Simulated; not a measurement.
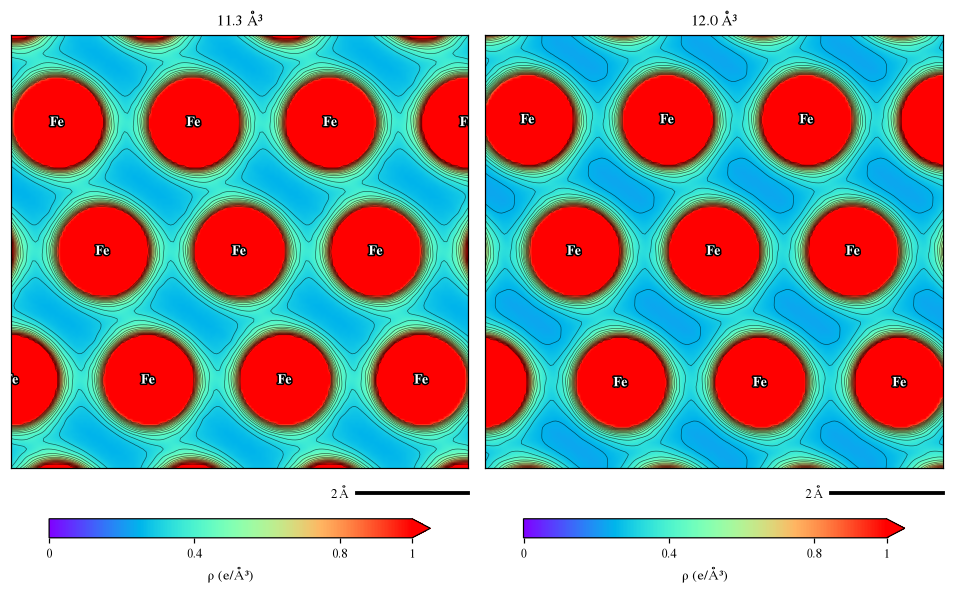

Fe. The valence charge density (pseudo) of cells scaled evenly to different volumes (given per atom above each panel), on the (010) plane of each (indices in the axes of the cell below), at one length scale and on one colour scale.

Spin-polarised.

These are results of Kohn-Sham DFT of a periodic cell, BPBE, built-in PAW, not measurements.

Core electrons are frozen (PAW), and the valence fields are smoothed inside the atomic spheres.

The largest cell:

```
Fe
1.0
    -1.44300    1.44300    1.44300
     1.44300   -1.44300    1.44300
     1.44300    1.44300   -1.44300
Fe
1
Direct
  0.00000 0.00000 0.00000
```

| volume (Å³/atom) | Fe–Fe contact in the plane (Å) | ρ at its midpoint (e/Å³) | pressure (GPa) | largest moment (μB) | 
| --- | --- | --- | --- | --- |
| 11.30 | 2.448 | 0.372 | −0.2 | 2.15 | 
| 11.78 | 2.483 | ? | ? | ? | 
| 12.02 | 2.499 | 0.334 | −10.1 | 2.29 | 

> Estimate the missing row, and compare with the calculation.

Over the known rows ln ρ falls by 2.11 per Å of Fe–Fe distance (the line through the two), which gives 0.345 e/Å³ at 2.483 Å; the calculation gives 0.346 e/Å³. For the pressure, a straight line in volume between the neighbouring rows gives −6.8 GPa; the calculation gives −7.5, lower because pressure rises ever faster on compression. For the largest moment, a straight line in volume between the neighbouring rows gives 2.24 μB; the calculation gives 2.23.

Time and hardware: 3 timed runs behind this (BPBE single point) needed 2.2 to 2.4 s of wall time each, on 2 threads of Arm Neoverse V1. Launch command: `dft run input.yaml --threads 2 --pin off --max-ram 5120MiB --backend cpu --events-out ev --progress --plain --runs-dir out`. The hosts were shared, so the times are rough. The program was a development build.
